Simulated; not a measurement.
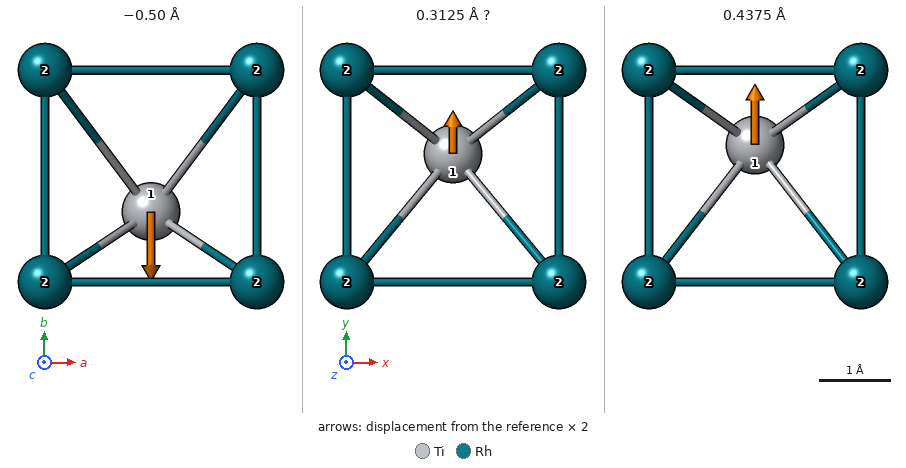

Energy scan for crystalline TiRh (P4/mmm), in which the whole Ti sublattice is shifted rigidly, along Cartesian [0 1 0], all else fixed. Style: ball-and-stick. Shown: the cell of the calculation, along the c axis. Orange arrows: displacements from the reference.

Theory: DFT PBEsol, scalar-relativistic, plane waves, PAW. (plane-wave cutoff 420 eV; k-point mesh 16 × 16 × 14; occupations gaussian; smearing width 0.15 eV; no spin polarisation). Energies (free energies at the smearing named) are counted from the cell as listed in its source, which wasn't relaxed.

```json
{"displacement (Å)": "−0.5000", "E − E(ref) (meV/cell)": "374"}
{"displacement (Å)": "−0.2500", "E − E(ref) (meV/cell)": "106"}
{"displacement (Å)": "0.0000", "E − E(ref) (meV/cell)": "0"}
{"displacement (Å)": "0.0625", "E − E(ref) (meV/cell)": "7"}
{"displacement (Å)": "0.1250", "E − E(ref) (meV/cell)": "27"}
{"displacement (Å)": "0.1875", "E − E(ref) (meV/cell)": "61"}
{"displacement (Å)": "0.3125", "E − E(ref) (meV/cell)": "?"}
{"displacement (Å)": "0.3750", "E − E(ref) (meV/cell)": "222"}
{"displacement (Å)": "0.4375", "E − E(ref) (meV/cell)": "291"}
```

> Estimate the missing energy from the other rows, and compare with the calculation.

A straight line between the two neighbours gives 168 meV/cell. A cubic through the four nearest rows (0.1250, 0.1875, 0.3750, 0.4375) gives, with Lagrange weights, (−0.2000)(27) + (0.5000)(61) + (1.0000)(222) + (−0.3000)(291) = 160 meV/cell. The calculation gives 160 meV/cell, so the cubic is right to the digits shown and the straight line 8 meV/cell too high, as the curve bends upwards here.

The whole profile:

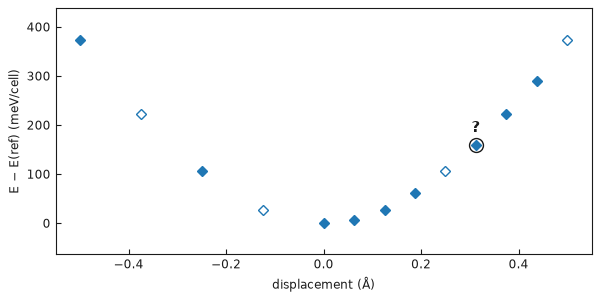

Time and hardware: 9 of the runs behind this (PBEsol single point; inputs of 2 atoms) needed 13 to 31 s of wall time each (median 23 s), on one thread of Arm Neoverse V1 or Arm Neoverse V2. Launch command: `dft run input.yaml --threads 1 --pin off --max-ram 2560MiB --backend cpu --events-out ev --progress --plain --runs-dir out`. The hosts were shared, so the times are rough. The program was a development build.
